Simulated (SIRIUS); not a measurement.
**A series of single points on BeSe**

System: BeSe (F-43m, 2 atoms in the cell).
Method: Kohn-Sham DFT of a periodic cell, PBEsol, dojo-sr-pbesol-0.4.1-standard, no spin polarisation (SIRIUS 7.10.0).

The 7 runs differ only in the geometry, by an even scaling of the cell at fixed fractional positions. The structure derives from an entry of the Crystallography Open Database.

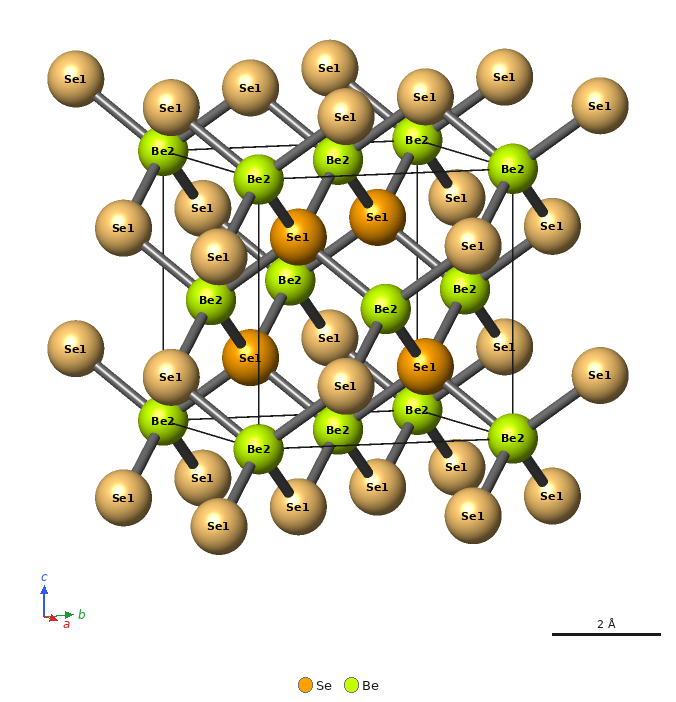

Figure 1. The structure of run 4 (ball-and-stick view of the cell 4 times as large as that of the calculation, set on its symmetry axes, seen slightly off an axis; neighbours outside the cell are drawn fainter; atoms are numbered from 1 in the order of the input). An atom can appear more than once, as a periodic image.

**Input of run 4**
```
{
  "control": {
    "processing_unit": "cpu",
    "verbosity": 2,
    "num_bands_to_print": 17,
    "print_forces": true,
    "print_stress": true
  },
  "parameters": {
    "electronic_structure_method": "pseudopotential",
    "xc_functionals": ["XC_GGA_X_PBE_SOL", "XC_GGA_C_PBE_SOL"],
    "gk_cutoff": 9.4,
    "pw_cutoff": 18.8,
    "ngridk": [9, 9, 9],
    "shiftk": [0, 0, 0],
    "smearing": "fermi_dirac",
    "smearing_width": 0.0018374661,
    "num_bands": 17,
    "num_mag_dims": 0,
    "num_dft_iter": 100,
    "energy_tol": 1e-08,
    "density_tol": 1e-06
  },
  "iterative_solver": {
    "type": "davidson",
    "min_tolerance": 1e-09,
    "tolerance_scale": [0.1, 0.25]
  },
  "mixer": {
    "type": "anderson",
    "beta": 0.7,
    "max_history": 8
  },
  "settings": {
    "tol_ne": 1e-10,
    "pseudo_grid_cutoff": 6.5
  },
  "unit_cell": {
    "lattice_vectors": [
      [0.0, 4.790455725926, 4.790455725926],
      [4.790455725926, 0.0, 4.790455725926],
      [4.790455725926, 4.790455725926, 0.0]
    ],
    "atom_coordinate_units": "lattice",
    "atom_types": ["Se", "Be"],
    "atom_files": {
      "Se": "Se.json",
      "Be": "Be.json"
    },
    "atoms": {
      "Se": [
        [0.75, 0.75, 0.75]
      ],
      "Be": [
        [0.0, 0.0, 0.0]
      ]
    }
  }
}
```

Command:
```bash
upf_to_json Se.upf
upf_to_json Be.upf
OMP_NUM_THREADS=1 sirius.scf --input=sirius.json --output=out.json --task=0
```

Run 3 differs from it as follows:
```diff
-      [0.0, 4.790455725926, 4.790455725926],
-      [4.790455725926, 0.0, 4.790455725926],
-      [4.790455725926, 4.790455725926, 0.0]
+      [0.0, 4.758304047529, 4.758304047529],
+      [4.758304047529, 0.0, 4.758304047529],
+      [4.758304047529, 4.758304047529, 0.0]
```

**Results, with one run withheld**

| run | volume per atom (Å³) | free energy per atom, from the lowest run given (meV) | pressure (GPa) | gap on the mesh (eV) |
| --- | --- | --- | --- | --- |
| 1 | 15.313 | 42.22 | 9.35 | 2.33 |
| 2 | 15.639 | 25.57 | 7.03 | 2.38 |
| 3 | 15.965 | ? | ? | ? |
| 4 | 16.290 | 5.34 | 3.01 | 2.48 |
| 5 | 16.616 | 0.98 | 1.27 | 2.52 |
| 6 | 16.942 | 0.00 | −0.31 | 2.56 |
| 7 | 17.268 | 2.09 | −1.75 | 2.60 |

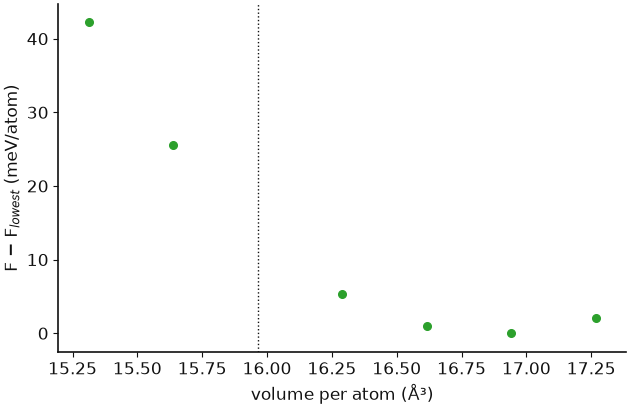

Figure 2. Free energy per atom of the runs given; the dotted line marks run 3.

Fit the runs given and predict run 3.

A cubic polynomial in V^(−2/3) (the Birch–Murnaghan form), fitted to the 6 runs given, misses them by at most 0.01 meV per atom. With x = V^(−2/3) − 0.15542 Å⁻², it reads F = 4.7819 + 2812.3 x + 4.0726e+05 x² − 2.1301e+05 x³ (meV per atom). At run 3 it gives 13.40 meV per atom, and the run itself gives 13.41. The slope of the fit gives a pressure −dF/dV of 4.94 GPa there, and the run prints 4.93 GPa. The fit has its minimum at 16.879 Å³ per atom, where V d²F/dV² gives 79.8 GPa: the bulk modulus at this level, since symmetry fixes the shape and the positions. The gap on the mesh goes, without turning, from 2.33 eV in run 1 to 2.60 eV in run 7; run 3 has 2.43 eV. These are gaps of this functional on this mesh, which can miss the band edges; they aren't the measured gap.

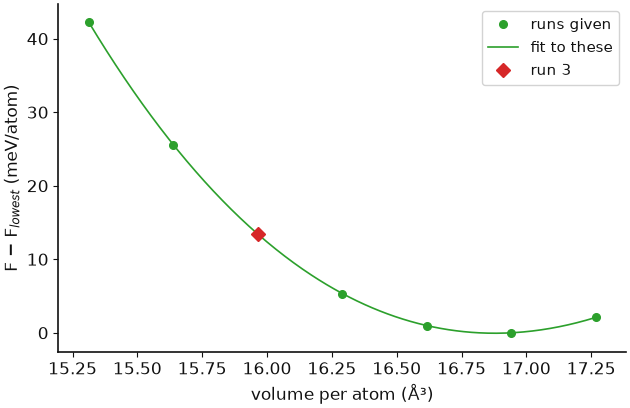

Figure 3. The fit and the withheld run.

**Some lines of the output (run 3)**
```
[...]
[find] band gap (eV)                  :       2.43343433
[find] Efermi                         :       0.35056066
[find] Total energy                   :    -135.05067179 (Ha),    -270.10134357 (Ry)
[find] Free energy (E-TS)             :    -135.05067179 (Ha),    -270.10134357 (Ry)
[find] band gap (eV)                  :       2.43329030
[find] Efermi                         :       0.34920873
[find] Total energy                   :    -135.05067179 (Ha),    -270.10134358 (Ry)
[find] Free energy (E-TS)             :    -135.05067179 (Ha),    -270.10134358 (Ry)
[find] band gap (eV)                  :       2.43330782
[find] Efermi                         :       0.34920912
[find] band gap (eV)                  :       2.43331788
[find] Efermi                         :       0.34920913
[find] band gap (eV)                  :       2.43331648
[find] Efermi                         :       0.34920915
```

Time and hardware: 7 timed runs behind this (PBEsol single point; inputs of 2 atoms) took 39 to 40 s of wall time each (median 39 s), on one thread of Arm Neoverse V2. The hosts were shared, so the times are rough.
